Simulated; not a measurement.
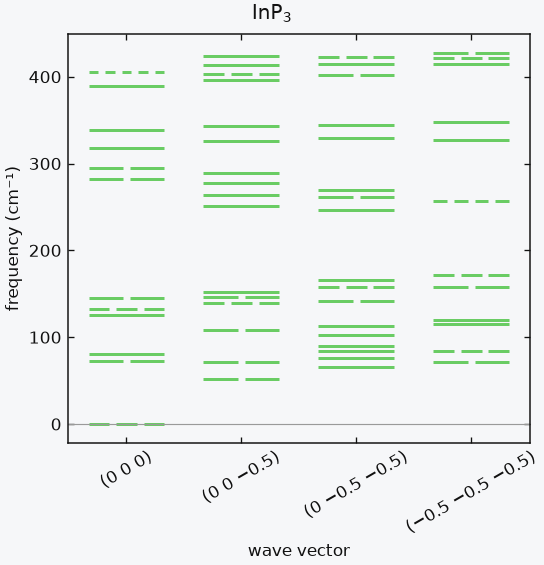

Computed with an electronic-structure code: harmonic phonon frequencies at the irreducible points of a q mesh with atoms at rest in the given cell, q in fractions of the reciprocal cell vectors, no long-range term at q = 0, imaginary frequencies are negative, the first points where there are many; plane waves with PAW datasets. Level: LDA, no spin polarisation.

| setting | value |
| --- | --- |
| wave cutoff | 420 eV |
| k mesh | 6×6×6 |
| occupations | Fermi–Dirac |
| smearing width | 0.15 eV |
| pressure | 0 GPa |
| phonon method | linear response |
| q mesh | 2×2×2 |

Structure:
```xyz
8
Lattice="3.6898 2.1303 3.2434 -3.6898 2.1303 3.2434 0.0000 -4.2606 3.2434" Properties=species:S:1:pos:R:3 pbc="T T T"
In    0.0000    0.0000    2.6638
In    0.0000    0.0000    7.0663
P     2.0377   -1.1765    5.9335
P     0.0000    2.3530    5.9335
P    -2.0377   -1.1765    5.9335
P    -2.0377    1.1765    3.7965
P     2.0377    1.1765    3.7965
P     0.0000   -2.3530    3.7965
```

**Figure.** Phonon frequencies at several wave vectors (in fractions of the reciprocal vectors of the given cell) for InP₃, space group R-3m (No. 166). Imaginary frequencies are drawn as negative.

No frequency is imaginary, so the structure is stable to these displacements at the wave vectors computed. The highest mode among the wave vectors computed lies at 427.6 cm⁻¹, at (−0.5 −0.5 −0.5).

Limits of the calculation: metal sensitive to the k mesh; phonon interpolation lacks quadrupole term.

The LDA phonon run behind this took 5.2 min of wall time on 4 threads of virtual AMD Turin (Zen 5), with a peak memory of 1.8 GiB. Launch command: `dft run input.yaml --threads 4 --pin off --max-ram 12288MiB --backend cpu --events-out ev --progress --plain --runs-dir out`. The host was shared with other jobs. The program was a development build.
